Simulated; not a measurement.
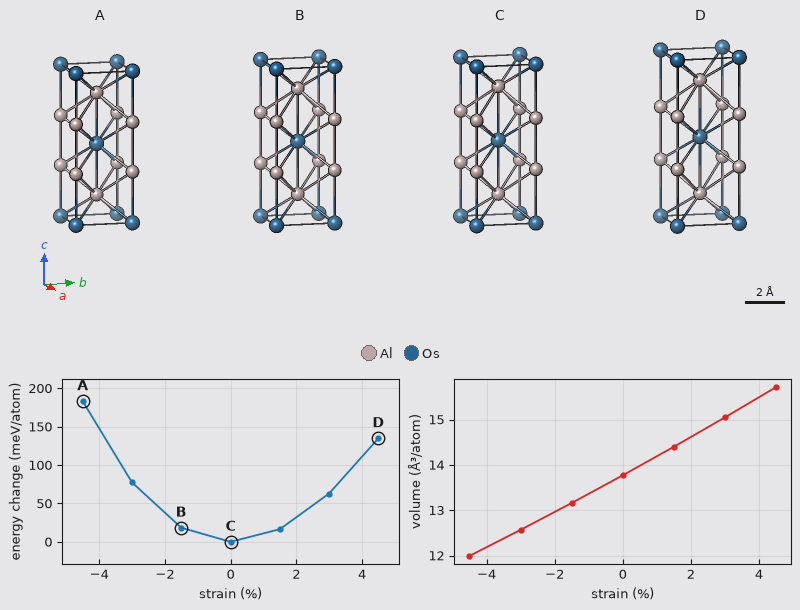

Members of a series of calculations on a crystal of Al2Os (set up in I4/mmm), marked on the first curve. A ball-and-stick model of the cell of the calculation, seen slightly off an axis.

Computed with DFT PBEsol, scalar-relativistic, plane waves, PAW. Settings: plane-wave cutoff 420 eV; k-point mesh 12 × 12 × 4; occupations gaussian; smearing width 0.02 eV; no spin polarisation.

Question: Which kind of strain is it, and how does the structure respond?

Answer: Equal strain along all axes, cell held, atoms relaxed. A (strain −4.5 %): energy change 183 meV/atom, volume 11.99 Å³ per atom. B (strain −1.5 %): energy change 18.4 meV/atom, volume 13.16 Å³ per atom. C (strain 0.0 %): energy change 0.0 meV/atom, volume 13.77 Å³ per atom. D (strain 4.5 %): energy change 135 meV/atom, volume 15.71 Å³ per atom. The rest compares A with D. The volume changes by +31.0 %, with a = b 3.013 → 3.297 Å (+9.4 %), c 7.924 → 8.670 Å (+9.4 %). Among the bonded contacts that change: Al–Os 2.663 → 2.960 Å, Al–Al 2.530 → 2.819 Å, Al–Os 2.495 → 2.707 Å.

Wall time of the runs with 6 atoms in the input, where recorded: PBEsol single point, 13 s; PBEsol relaxation (6 runs), 22 to 33 s each. They ran on one thread (processor not recorded). This isn't a like-for-like benchmark. The program was a development build.
